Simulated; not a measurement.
**Geometry relaxation of B$_{24}$N$_{23}$ (part 4 of 4)**

The same run, continued: B$_{24}$N$_{23}$ (defect cell, 47 atoms in the cell); DFT PBE, scalar-relativistic, plane waves, PAW, spin-polarised; cutoff 420 eV, 2×2×2 k-mesh, Gaussian smearing of 0.05 eV, collinear spins. The structure derives from an entry of the Crystallography Open Database.

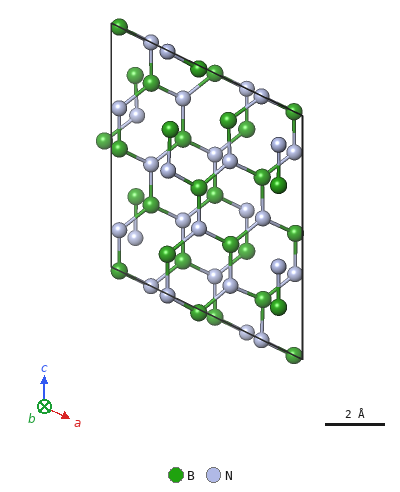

**Figure 1.** The geometry at step 6 of the log (ball-and-stick view of the cell of the calculation, along the b axis).

**Trajectory as extended XYZ, continued**
```
47
Lattice="3.7474 -2.1635 -6.6357 3.7474 -2.1635 6.6357 -7.4947 -4.3271 0.0000" Properties=species:S:1:pos:R:3:forces:R:3 step=5 energy=-12626.08717
B    -0.0010   -7.2089    1.6298   -0.0029   0.0019   0.0588
B    -3.7492   -5.0456    1.6277    0.0012  -0.0037   0.0462
B    -1.2508   -5.0459    1.6317   -0.0044   0.0063   0.0503
B    -1.2506   -5.0461   -5.0004    0.0071   0.0025   0.0398
B    -2.5004   -2.8824    1.6619    0.0005   0.0015  -0.0010
B     1.2471   -5.0458    1.6553    0.0000   0.0016   0.0006
B     3.7455   -5.0453    1.6790    0.0036   0.0036  -0.0528
B    -0.0018   -2.8817    1.6786   -0.0019  -0.0049  -0.0648
B     2.4967   -2.8812    1.6776    0.0018   0.0004  -0.0185
B     2.4966   -2.8812   -4.9676   -0.0032   0.0010  -0.0198
B     1.2479   -0.7178    1.6495    0.0045  -0.0076   0.0163
B     4.9954   -2.8814    1.6482   -0.0088  -0.0012   0.0125
B    -2.6014   -5.7061   -1.6930    0.0233  -0.0120   0.0132
B    -2.4993   -5.7682    4.9527   -0.0134   0.0073   0.0642
B    -3.7362   -3.7352   -1.7071   -0.0087  -0.0050   0.0720
B    -0.0240   -5.7629   -1.6595    0.0269   0.0017   0.0110
B     2.5113   -5.8054   -1.6622   -0.0187  -0.0535  -0.0374
B    -1.2334   -3.6048   -1.6326    0.0421   0.0336   0.0150
B     1.2789   -3.5914   -1.6173    0.0408   0.0095  -0.0938
B     1.2504   -3.6410    5.0030   -0.0045  -0.0311  -0.0874
B     0.0350   -1.4342   -1.6258    0.0016  -0.0031  -0.0538
B     3.7549   -3.6197   -1.6453   -0.0047  -0.0396   0.0083
B     6.2269   -3.5874   -1.6644   -0.0089  -0.0263  -0.0133
B     2.6034   -1.3902   -1.5959    0.0485   0.0313   0.0496
N    -0.0076   -7.2078   -1.6772   -0.0209   0.0292  -0.0126
N    -1.2220   -5.1104    4.9300   -0.0102   0.0332   0.0077
N    -1.2987   -5.0392   -1.6498   -0.0342  -0.0027  -0.0105
N     1.2562   -5.0530   -1.6469   -0.0192  -0.0226   0.0162
N    -2.5092   -2.9441   -1.6422    0.0377   0.0129  -0.0053
N     0.0218   -2.8792   -1.6110   -0.0232  -0.0157  -0.0095
N     3.7540   -5.0698   -1.6409    0.0069   0.0329  -0.0128
N     2.5035   -2.8881    4.9981    0.0223   0.0385   0.0109
N     2.5438   -2.8476   -1.6167   -0.0547  -0.0125  -0.0196
N     4.9625   -2.8428   -1.6795    0.0027   0.0239  -0.0227
N     1.3119   -0.7124   -1.6418   -0.0269  -0.0290   0.0052
N    -2.4991   -5.7670   -5.0192   -0.0102   0.0050   0.0166
N    -2.4996   -5.7667    1.6318    0.0062  -0.0041   0.0104
N    -0.0016   -5.7656    1.6208    0.0044  -0.0133  -0.0017
N    -3.7489   -3.6027    1.6427   -0.0023   0.0114   0.0011
N    -1.2507   -3.6029    1.6593    0.0008   0.0000   0.0088
N     2.4967   -5.7666    1.6594   -0.0056  -0.0037   0.0034
N     1.2475   -3.6030   -4.9537   -0.0014   0.0016  -0.0110
N     1.2476   -3.6031    1.6831   -0.0053  -0.0029  -0.0112
N     3.7458   -3.6030    1.6757    0.0024  -0.0006   0.0065
N    -0.0018   -1.4394    1.6713    0.0006   0.0053   0.0128
N     2.4959   -1.4398    1.6627   -0.0078  -0.0029   0.0012
N     6.2435   -3.6031    1.6406    0.0163   0.0019   0.0007
47
Lattice="3.7474 -2.1635 -6.6357 3.7474 -2.1635 6.6357 -7.4947 -4.3271 0.0000" Properties=species:S:1:pos:R:3:forces:R:3 step=6 energy=-12626.09755
B    -0.0006   -7.2101    1.6610   -0.0044   0.0050   0.0036
B    -3.7483   -5.0465    1.6528    0.0000  -0.0007   0.0064
B    -1.2501   -5.0470    1.6563   -0.0031  -0.0020  -0.0002
B    -1.2501   -5.0468   -4.9789   -0.0021  -0.0045   0.0036
B    -2.4998   -2.8832    1.6619   -0.0002   0.0011  -0.0006
B     1.2476   -5.0467    1.6564   -0.0047   0.0000   0.0029
B     3.7461   -5.0462    1.6610   -0.0010   0.0020  -0.0018
B    -0.0014   -2.8827    1.6632    0.0025   0.0023  -0.0038
B     2.4972   -2.8822    1.6664    0.0010   0.0002  -0.0059
B     2.4972   -2.8821   -4.9765   -0.0036   0.0009   0.0013
B     1.2485   -0.7190    1.6617    0.0003  -0.0008  -0.0022
B     4.9960   -2.8824    1.6586    0.0005  -0.0004   0.0015
B    -2.6018   -5.7084   -1.6695    0.0199  -0.0186  -0.0031
B    -2.5024   -5.7666    4.9740    0.0055  -0.0006   0.0025
B    -3.7408   -3.7353   -1.6696    0.0029   0.0333   0.0014
B    -0.0250   -5.7608   -1.6588    0.0001  -0.0065   0.0034
B     2.5094   -5.8051   -1.6634    0.0037  -0.0052   0.0025
B    -1.2333   -3.6034   -1.6498    0.0125   0.0069  -0.0013
B     1.2803   -3.5887   -1.6502    0.0001   0.0032  -0.0093
B     1.2501   -3.6414    4.9801   -0.0075  -0.0002  -0.0021
B     0.0364   -1.4335   -1.6505    0.0001  -0.0026   0.0046
B     3.7533   -3.6203   -1.6592    0.0043  -0.0023  -0.0056
B     6.2257   -3.5878   -1.6626    0.0006   0.0045  -0.0036
B     2.6115   -1.3836   -1.6323   -0.0153  -0.0120  -0.0052
N    -0.0102   -7.2056   -1.6635    0.0002   0.0010   0.0035
N    -1.2250   -5.1084    4.9649   -0.0027  -0.0106   0.0029
N    -1.3011   -5.0381   -1.6541   -0.0103   0.0046  -0.0011
N     1.2551   -5.0515   -1.6579   -0.0018  -0.0011   0.0016
N    -2.5100   -2.9444   -1.6519   -0.0064  -0.0099  -0.0055
N     0.0216   -2.8785   -1.6464   -0.0064  -0.0014  -0.0059
N     3.7533   -5.0695   -1.6603   -0.0016   0.0014   0.0007
N     2.5040   -2.8876    4.9802   -0.0006   0.0025  -0.0034
N     2.5439   -2.8445   -1.6484    0.0057   0.0104   0.0073
N     4.9616   -2.8434   -1.6692   -0.0040   0.0017   0.0059
N     1.3128   -0.7112   -1.6488    0.0044   0.0005  -0.0006
N    -2.4987   -5.7680   -4.9854    0.0036   0.0039   0.0011
N    -2.4989   -5.7678    1.6609    0.0007   0.0011   0.0075
N    -0.0010   -5.7671    1.6482    0.0005   0.0018  -0.0037
N    -3.7484   -3.6034    1.6640   -0.0003  -0.0014   0.0032
N    -1.2502   -3.6039    1.6611   -0.0022   0.0012  -0.0011
N     2.4971   -5.7674    1.6574    0.0047  -0.0008   0.0036
N     1.2480   -3.6040   -4.9742    0.0011   0.0022  -0.0004
N     1.2479   -3.6040    1.6636    0.0021  -0.0004  -0.0018
N     3.7463   -3.6040    1.6633   -0.0023  -0.0014  -0.0019
N    -0.0013   -1.4404    1.6626    0.0016  -0.0021  -0.0003
N     2.4966   -1.4407    1.6704    0.0018  -0.0030   0.0022
N     6.2442   -3.6041    1.6522   -0.0001  -0.0031  -0.0029
```

**Key numbers**

| quantity | value |
| --- | --- |
| outcome | converged |
| electrons treated | 187 |
| free energy | −12626.0975 eV |
| Fermi energy | 7.634 eV |
| net moment of the cell | 0.74 μB |
| integrated absolute moment | 0.83 μB |
| final volume | 430.39 Å³ |
| largest force (length of the vector) at the end | 0.033 eV/Å |
| hardware | 4 threads of Arm Neoverse V1, 24 GiB of memory available, shared host |
| wall time | 1.7 min (CPU time 6.6 min) |
| peak memory | 2 GiB |

**Remarks**

The program warns: starting moments were lost or changed.
